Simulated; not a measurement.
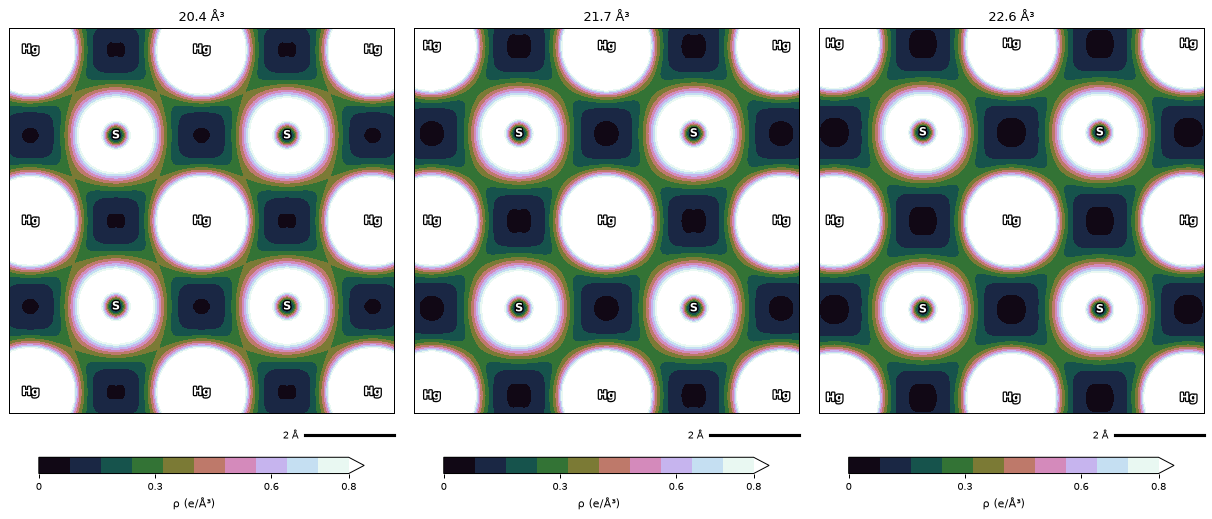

HgS. The valence electron density of cells scaled evenly to different volumes (given per atom above each panel), on the (101) plane of each (indices in the axes of the cell below), at one length scale and on one colour scale.

A structure from a database of computed crystals, not necessarily the ambient phase.

Method: Kohn-Sham DFT of a periodic cell, BLYP with D3(BJ), built-in PAW.

The density is the valence pseudo-density of a PAW calculation; it isn't the true density close to the nuclei.

The largest cell:

```
Hg S
1.0
     0.00000    2.82749    2.82749
     2.82749    0.00000    2.82749
     2.82749    2.82749    0.00000
Hg S
1 1
Cartesian
  0.0000 0.0000 0.0000
  2.8275 2.8275 2.8275
```

| volume (Å³/atom) | Hg–S contact in the plane (Å) | ρ at its midpoint (e/Å³) | pressure (GPa) | 
| --- | --- | --- | --- |
| 20.43 | 2.734 | 0.320 | 3.1 | 
| 20.87 | 2.753 | ? | ? | 
| 21.74 | 2.791 | 0.287 | −1.5 | 
| 22.60 | 2.827 | 0.268 | −3.8 | 

Q: Estimate the missing row, and compare with the calculation.

A: Over the known rows ln ρ falls by 1.91 per Å of Hg–S distance (a least-squares line), which gives 0.309 e/Å³ at 2.753 Å; the calculation gives 0.308 e/Å³. For the pressure, a straight line in volume between the neighbouring rows gives 1.6 GPa; the calculation gives 1.3.

Run times: 4 timed runs behind this (BLYP+D3(BJ) single point; inputs of 2 atoms) took 1.1 s of wall time each, on 2 threads of Arm Neoverse V1. Launch command: `dft run input.yaml --threads 2 --pin off --max-ram 5120MiB --backend cpu --events-out ev --progress --plain --runs-dir out`. The hosts were shared with other jobs. The program was a development build.
